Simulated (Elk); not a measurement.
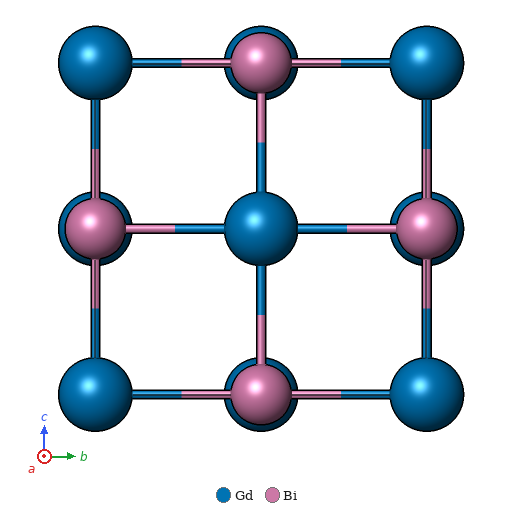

An orthographic ball-and-stick view of the structure, along the a axis. The conventional unit cell is drawn as a box.

Size of the cell: a = 6.452 Å, b = 6.452 Å, c = 6.452 Å, α = 90.00°, β = 90.00°, γ = 90.00°.

The composition is GdBi.

Question: State the lattice type.

Answer: Face-centred cubic.

Question: What surrounds each Bi atom?

Answer: Six Gd in an octahedral arrangement at about 3.2 Å.

Question: How do the bonded atoms link up through the crystal?

Answer: The bonds build a three-dimensional framework.

Starting structure: a structure listed in the Materials Project. The cell was then strained or its atoms displaced on purpose. An electronic-structure calculation with Elk was run on it.

The Elk run behind this (2 atoms in its input) took 2.6 min of wall time on one thread (processor not recorded). Command: `OMP_NUM_THREADS=1 elk`.
